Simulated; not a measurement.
## Sb: a changed input and its effect

System: Sb (Im-3m, 1 atom in the cell).
Method of the first run: DFT PBE+D3(BJ), scalar-relativistic, plane waves, PAW, no spin polarisation.

The structure derives from a Materials Project entry. Text and figures count atoms from 1; the logs count them from 0 in places.

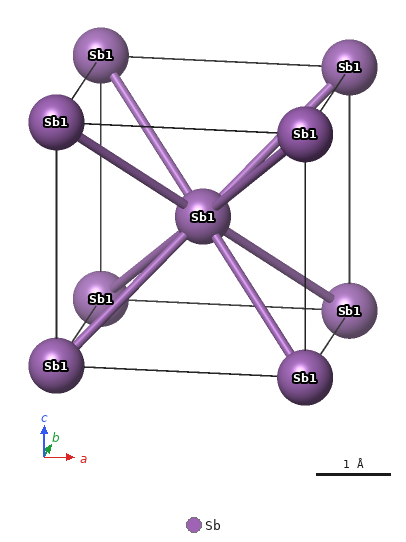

**Figure 1.** The structure as given in the input (ball-and-stick view of the cell 2 times as large as that of the calculation, set on its symmetry axes, seen slightly off an axis; atoms are numbered from 1 in the order of the input). Near neighbours in the crystal (not all of them lie inside the picture): Sb has 8 Sb at 2.98 Å.

**Input file, the first run**
```yaml
crystal:
  lattice:
    - [-1.7216336154, 1.7216336154, 1.7216336154]
    - [1.7216336154, -1.7216336154, 1.7216336154]
    - [1.7216336154, 1.7216336154, -1.7216336154]
  atoms:
    - { symbol: Sb, position: [0.0, 0.0, 0.0] }
basis:
  ecutwfc: 420
kpoints:
  mp_grid: { grid: [18, 18, 18] }
hamiltonian:
  xc: pbe
  dispersion: d3bj
scf:
  occupations: { method: gaussian, width: 0.15 }
output:
  forces: true
  stress: true
  eigenvalues: true
```

Hardware: 1 thread of an x86-64 CPU, shared host.

**Output, shortened to warnings, some set-up lines, iterations and results (the first run)**
```
Basis set: ecut = 420 eV, 381 PW (Γ), exchange–correlation on 40×40×40 points (8 copies of the dense FFT grid, shifted against one another)
Symmetry: 48 space group operations
k-points: 195 of 5832
Initial density: superposition of atomic densities (neutral atoms: chi_scale 0, normalization atom), corrected by the library's trained network
[...]
SCF iter   1: F=—  HF=-6484.405955 eV  |F-HF|=—  |Δ(HF+E_count)|=         —  Δρ=1.86e-3  dr2=3.27e-4  ethr=1.77e-3  ⟨swp⟩=5.0  Hψ=13319  notcnv=0
SCF iter   2: F=—  HF=-6484.405744 eV  |F-HF|=—  |Δ(HF+E_count)|=   2.11e-4  Δρ=1.17e-3  dr2=1.17e-4  ethr=2.18e-6  ⟨swp⟩=2.0  Hψ=5090  notcnv=0
SCF iter   3: F=—  HF=-6484.405846 eV  |F-HF|=—  |Δ(HF+E_count)|=   1.02e-4  Δρ=4.98e-4  dr2=2.65e-5  ethr=7.83e-7  ⟨swp⟩=1.1  Hψ=2359  notcnv=0
SCF iter   4: F=—  HF=-6484.405861 eV  |F-HF|=—  |Δ(HF+E_count)|=   1.46e-5  Δρ=1.02e-4  dr2=1.22e-6  ethr=1.77e-7  ⟨swp⟩=2.0  Hψ=2721  notcnv=0
SCF iter   5: F=-6484.405861 eV  HF=-6484.405861 eV  |F-HF|=1.35e-8  |Δ(HF+E_count)|=   5.47e-8  Δρ=1.51e-5  dr2=3.30e-8  ethr=8.13e-9  ⟨swp⟩=2.0  Hψ=3484  notcnv=0
SCF iter   6: F=-6484.405861 eV  HF=-6484.405861 eV  |F-HF|=1.12e-10  |Δ(HF+E_count)|=   3.49e-9  Δρ=2.03e-6  dr2=5.32e-10  ethr=2.20e-10  ⟨swp⟩=3.1  Hψ=8898  notcnv=0
SCF 1 converged in 6 iterations: F = -6484.405861 eV  dr2 = 5.32e-10
SCF converged after 6 iterations
Free energy (F): -6484.405861 eV
Harris-Foulkes:  -6484.405861 eV  (|F-HF|=1.12e-10)
Internal energy: -6484.399651 eV  (E = F + TS)
E sigma→0 (E₀):  -6484.402756 eV
Entropy (-TS):   -0.006209 eV (-6.209 meV/atom)
Fermi energy:    16.752424 eV
--- Per-component energies (eV) ---
  E_band       = -74.335336
  E_kinetic    = 212.381491
  E_local      = -1205.268321  (includes V_loc(G=0)·N_el)
  E_nonlocal   = 363.066031
  E_hartree    = 574.989906
  E_xc         = -141.074577
  E_vxc        = -99.817059  (∫ρ·V_xc dr)
  E_paw        = -4575.643962  (= ΣΔE_a)
  E_vpaw       = -494.676879  (= ΣTr[D̂ρ^β])
  E_aug_tail   = -0.000001  (compensation charges beyond the density's cutoff)
  E_ewald      = -1712.156695
  E_disp       = -0.693522  (pairwise vdW)
  E_smearing   = -0.006209  (= −TS)
  E_closure    = 0.000000  (closes the sum)
  Σ components = -6484.405861   (vs F -6484.405861, Δ=0.00e0)
--- Forces (eV/Å), atoms counted from 1 ---
  atom   1  Sb    -0.00000000    -0.00000000    -0.00000000
  max |Σ_I F_I| component: 1.52e-31 eV/Å
--- Stress (GPa, compression-positive) ---
       27.895059       0.000000       0.000000
        0.000000      27.895059       0.000000
        0.000000       0.000000      27.895059
  P = ⅓ Tr σ = 27.8951 GPa (278.951 kbar)
```

For the second run the input was changed thus:
```diff
-    - [-1.7216336154, 1.7216336154, 1.7216336154]
-    - [1.7216336154, -1.7216336154, 1.7216336154]
-    - [1.7216336154, 1.7216336154, -1.7216336154]
+    - [-1.7216336154, 1.7216336154, 1.8713408863]
+    - [1.7216336154, -1.7216336154, 1.8713408863]
+    - [1.7216336154, 1.7216336154, -1.8713408863]
```

What does this change do to the results?

With the same functional and potentials, the second run lies 215.7 meV per atom lower. The pressure goes from 27.90 to 15.20 GPa. The volume per atom goes from 20.41 to 22.19 Å³. The number of SCF iterations is the same. The irreducible k-points go from 195 to 480. The plane waves at Γ go from 381 to 431.

**Output, shortened to warnings, some set-up lines, iterations and results (the second run)**
```
Basis set: ecut = 420 eV, 431 PW (Γ), exchange–correlation on 48×48×48 points (8 copies of the dense FFT grid, shifted against one another)
Symmetry: 16 space group operations
k-points: 480 of 5832
Initial density: superposition of atomic densities (neutral atoms: chi_scale 0, normalization atom), corrected by the library's trained network
[...]
SCF iter   1: F=—  HF=-6484.621824 eV  |F-HF|=—  |Δ(HF+E_count)|=         —  Δρ=1.54e-3  dr2=2.25e-4  ethr=1.77e-3  ⟨swp⟩=5.0  Hψ=33351  notcnv=0
SCF iter   2: F=—  HF=-6484.621504 eV  |F-HF|=—  |Δ(HF+E_count)|=   3.20e-4  Δρ=9.39e-4  dr2=8.21e-5  ethr=1.50e-6  ⟨swp⟩=2.1  Hψ=12816  notcnv=0
SCF iter   3: F=—  HF=-6484.621603 eV  |F-HF|=—  |Δ(HF+E_count)|=   9.87e-5  Δρ=2.76e-4  dr2=1.15e-5  ethr=5.47e-7  ⟨swp⟩=2.3  Hψ=7428  notcnv=0
SCF iter   4: F=—  HF=-6484.621603 eV  |F-HF|=—  |Δ(HF+E_count)|=   2.09e-7  Δρ=7.51e-5  dr2=1.26e-6  ethr=7.67e-8  ⟨swp⟩=2.9  Hψ=9077  notcnv=0
SCF iter   5: F=-6484.621602 eV  HF=-6484.621602 eV  |F-HF|=9.23e-8  |Δ(HF+E_count)|=   6.01e-7  Δρ=1.85e-5  dr2=6.99e-8  ethr=8.38e-9  ⟨swp⟩=2.0  Hψ=9148  notcnv=0
SCF iter   6: F=-6484.621602 eV  HF=-6484.621602 eV  |F-HF|=5.17e-9  |Δ(HF+E_count)|=   4.87e-8  Δρ=4.27e-6  dr2=3.89e-9  ethr=4.66e-10  ⟨swp⟩=3.3  Hψ=23136  notcnv=0
SCF 1 converged in 6 iterations: F = -6484.621602 eV  dr2 = 3.89e-9
SCF converged after 6 iterations
Free energy (F): -6484.621602 eV
Harris-Foulkes:  -6484.621602 eV  (|F-HF|=5.17e-9)
Internal energy: -6484.615082 eV  (E = F + TS)
E sigma→0 (E₀):  -6484.618342 eV
Entropy (-TS):   -0.006521 eV (-6.521 meV/atom)
Fermi energy:    15.062255 eV
--- Per-component energies (eV) ---
  E_band       = -97.062008
  E_kinetic    = 210.347069
  E_local      = -1275.300180  (includes V_loc(G=0)·N_el)
  E_nonlocal   = 362.478723
  E_hartree    = 599.048749
  E_xc         = -140.244103
  E_vxc        = -98.684182  (∫ρ·V_xc dr)
  E_paw        = -4575.211473  (= ΣΔE_a)
  E_vpaw       = -494.004002  (= ΣTr[D̂ρ^β])
  E_aug_tail   = -0.000001  (compensation charges beyond the density's cutoff)
  E_ewald      = -1665.096737
  E_disp       = -0.637129  (pairwise vdW)
  E_smearing   = -0.006521  (= −TS)
  E_closure    = 0.000000  (closes the sum)
  Σ components = -6484.621602   (vs F -6484.621602, Δ=0.00e0)
--- Forces (eV/Å), atoms counted from 1 ---
  atom   1  Sb    -0.00000000     0.00000000    -0.00000000
  max |Σ_I F_I| component: 1.97e-31 eV/Å
--- Stress (GPa, compression-positive) ---
       16.332231      -0.000000       0.000000
       -0.000000      16.332231       0.000000
        0.000000      -0.000000      12.932511
  P = ⅓ Tr σ = 15.1990 GPa (151.990 kbar)
```

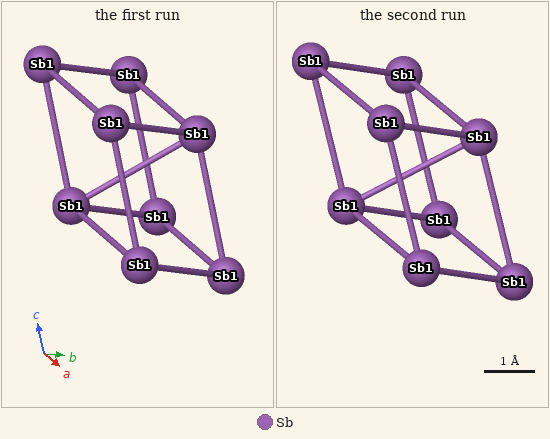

**Figure 2.** The two input geometries at one scale (ball-and-stick view of the cell of the calculation, seen at an oblique angle). The atoms keep their places relative to the cell (all moves are under 0.005 Å). The volume changes by +8.7 %, with a = b = c 2.982 → 3.071 Å (+3.0 %), α 109.5° → 111.8°, β 109.5° → 111.8°, γ 109.5° → 104.9°. Among the contacts that change: Sb1–Sb1 2.982 → 3.071 Å.

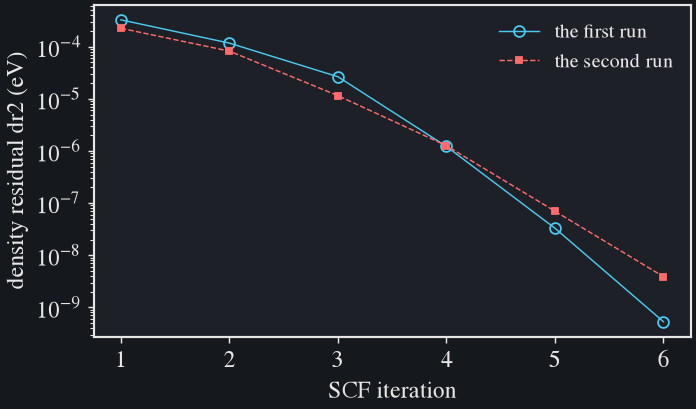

**Figure 3.** Convergence of the two runs: density residual dr2 against the SCF iteration. The first run takes 6 iterations in all, and the second run takes 6.

**The two runs side by side**

| quantity | the first run | the second run |
| --- | --- | --- |
| outcome | converged | converged |
| free energy per atom (eV) | −6484.4059 | −6484.6216 |
| energy per atom, smearing taken to zero (eV) | −6484.4028 | −6484.6183 |
| gap on the mesh (eV) | 0.00 | 0.00 |
| pressure (GPa) | 27.90 | 15.20 |
| volume per atom (Å³) | 20.41 | 22.19 |
| largest force (eV/Å) | 0.000 | 0.000 |
| SCF iterations | 6 | 6 |
| irreducible k-points | 195 | 480 |
| plane waves at Γ | 381 | 431 |
| wall time (shared host) | 2.6 s | 6.8 s |

For the first run: The cell is under a pressure of 28 GPa at this level, so it is not at its volume of zero pressure. For the second run: The cell is under a pressure of 15.2 GPa at this level, so it is not at its volume of zero pressure.
